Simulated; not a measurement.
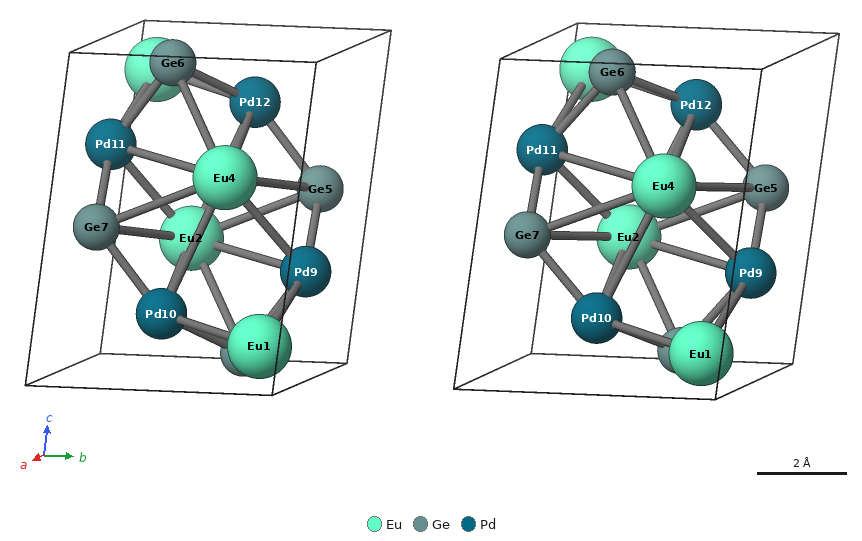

Two geometries of solid EuGePd (set up in P2_1/c), drawn at one scale. One is the start of a relaxation, the other its converged end. A ball-and-stick model of the cell of the calculation, seen slightly off an axis.

These are results of an electronic-structure code, DFT PBEsol, scalar-relativistic, plane waves, PAW, not measurements. Settings: plane-wave cutoff 420 eV; k-point mesh 6 × 6 × 6; occupations gaussian; smearing width 0.05 eV; collinear spin; cell and atoms relaxed; force threshold 0.005 eV/Å; at most 80 steps.

> Which geometry has the lower energy?

The left one is the relaxed one. The largest moves relative to the cell, 0.13 Å, are those of Ge atoms. Largest moves by element: Ge 0.13 Å, Eu 0.08 Å, Pd 0.07 Å. The drawn cell changes as follows: a 6.202 → 5.993 Å (−3.4 %), b 6.156 → 5.809 Å (−5.6 %), c 7.963 → 7.955 Å (−0.1 %), β 117.9° → 115.9°; the volume changes by −7.3 %. Near-neighbour distances that change, for instance: Eu–Pd 3.572 → 3.320 Å, Eu–Pd 3.610 → 3.422 Å, Eu–Ge 3.337 → 3.151 Å, Eu–Pd 3.242 → 3.081 Å. The space group stays P2_1/c (No. 14). The energy falls by 24.0 meV per atom in 7 accepted moves (8 points after the start). The largest force component goes from 0.092 to 0.0024 eV/Å. The pressure goes from −3.76 to −0.01 GPa. At 1 point the geometry stayed and the basis and grid were re-selected for the new cell (energy shift of 0.7 meV per atom at most each time).

Limits of the set-up: 4f states are treated without a Hubbard U.

Timing: the PBEsol cell relaxation behind this (12 atoms in its input) took 12 min on 8 threads of Arm Neoverse V1, with a peak memory of 4.3 GiB. The command was `dft run input.yaml --threads 8 --pin off --max-ram 14336MiB --backend cpu --events-out ev --progress --plain --runs-dir out`. The host was shared with other jobs. The program was a development build.
